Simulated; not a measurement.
Convergence test: the plane-wave cutoff (density cutoff scaled with it) is varied and all else is held.
- system: NaI (Fm-3m, 2 atoms in the cell)
- method: DFT, PBE, PAW with the program's default frozen-core files, scalar-relativistic; 7×7×7 k-mesh, Fermi–Dirac smearing of 0.01 eV
ΔE is the free energy less its value at the largest setting, 800 eV.
Dashed lines or grey bands mark the tolerance: 1 meV/atom and 0.1 GPa.
On logarithmic panels, open markers lie below the reference value and filled ones above.
The pressure holds the program's Pulay correction for the finite basis; without it, low cutoffs would be much further off.
Values: 150 eV, 350 eV, 500 eV, 600 eV and 800 eV.

### How do the results converge (to 1 meV/atom and 0.1 GPa)?

The free energy is within 1 meV/atom of the largest setting's value from 500 eV on. It is off by 48000 meV/atom at 150 eV and 3.5 meV/atom at 350 eV (always above it). The pressure is within 0.1 GPa of the largest setting's value from 350 eV on. It is off by 10 GPa at 150 eV. The smaller bases give higher energies, which fall towards the limit as the basis grows.

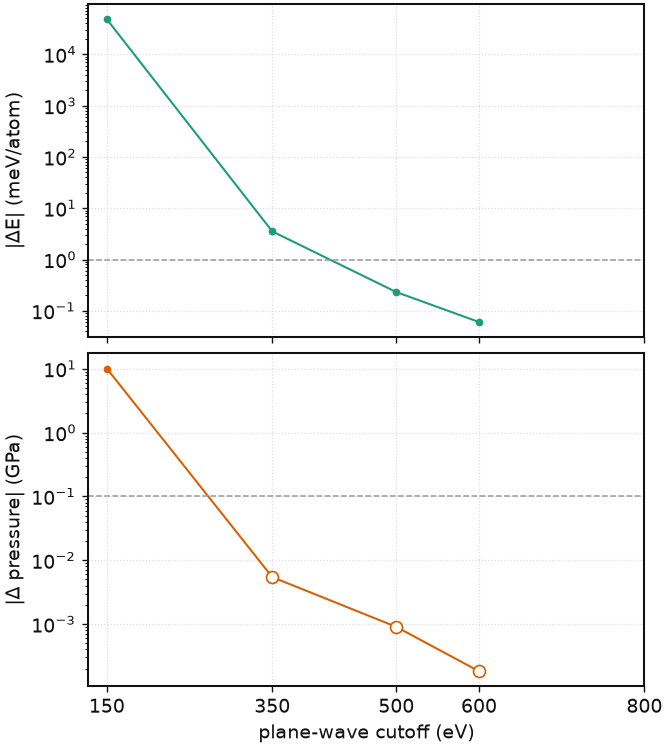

Run times: 5 timed runs behind this (inputs of 2 atoms) took 1.9 to 3.9 s of wall time each (median 2.7 s), on one thread (processor not recorded). The program was a development build.
